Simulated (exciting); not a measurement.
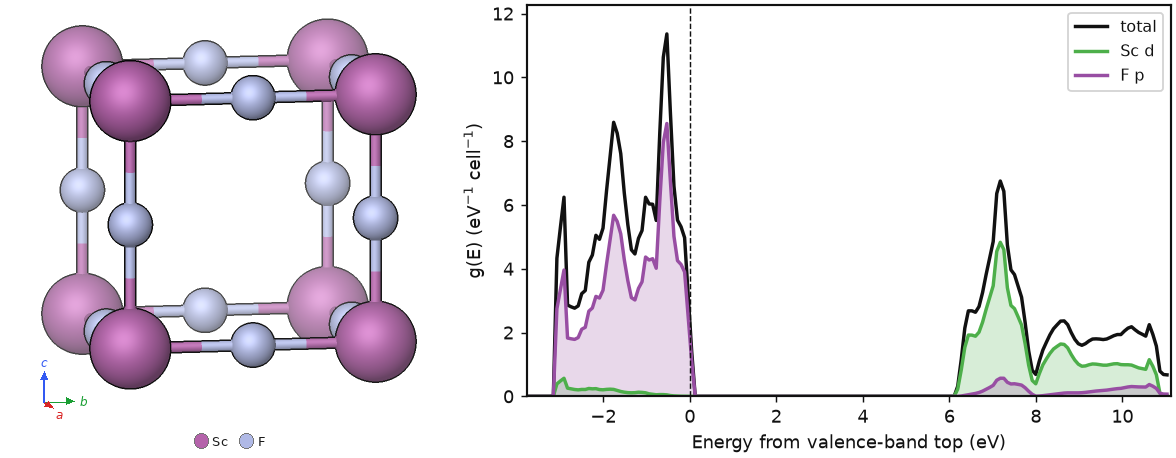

Density of states, beside the structure. Energies are counted from the top of the valence band. The partial curves are projected inside the muffin-tin spheres; the rest of the total lies in parts that aren't drawn and between the spheres.

System: ScF₃, space group Pm-3m, 4 atoms in the cell.

```cif
data_structure
_symmetry_space_group_name_H-M 'P 1'
_symmetry_Int_Tables_number 1
_cell_length_a 4.0125
_cell_length_b 4.0125
_cell_length_c 4.0125
_cell_angle_alpha 90.000
_cell_angle_beta 90.000
_cell_angle_gamma 90.000
_cell_volume 64.60
loop_
_atom_site_label
_atom_site_type_symbol
_atom_site_fract_x
_atom_site_fract_y
_atom_site_fract_z
_atom_site_occupancy
Sc1 Sc 0.00000 0.00000 0.00000 1
F1 F 0.00000 0.00000 0.50000 1
F2 F 0.00000 0.50000 0.00000 1
F3 F 0.50000 0.00000 0.00000 1
```

Method: LDA, all-electron LAPW+lo, shipped species files, valence relativity iora*, no spin polarisation, no spin-orbit coupling, 7×7×7 k mesh in the self-consistent step, Methfessel-Paxton smearing of 0.14 eV (exciting sodium).

> Is there a gap at the Fermi level, and how wide?

There is a gap; over the k points computed it is 6.24 eV.

> Where is the tallest peak in the window, and which states make it?

The tallest peak in the window is at −0.5 eV; by projected weight it is F p almost alone (inside the spheres).

The density of states comes from the program's own step for it, whose mesh and broadening can differ from those of the self-consistent step. An odd mesh through Γ misses points on the zone boundary, where band edges often lie. LDA, GGA and most meta-GGA functionals understate gaps.

Cost: the exciting run behind this (4 atoms in its input) took 4.2 min of wall time on one thread of Intel Xeon 6975P-C (Granite Rapids). The host was shared, so the time is rough.
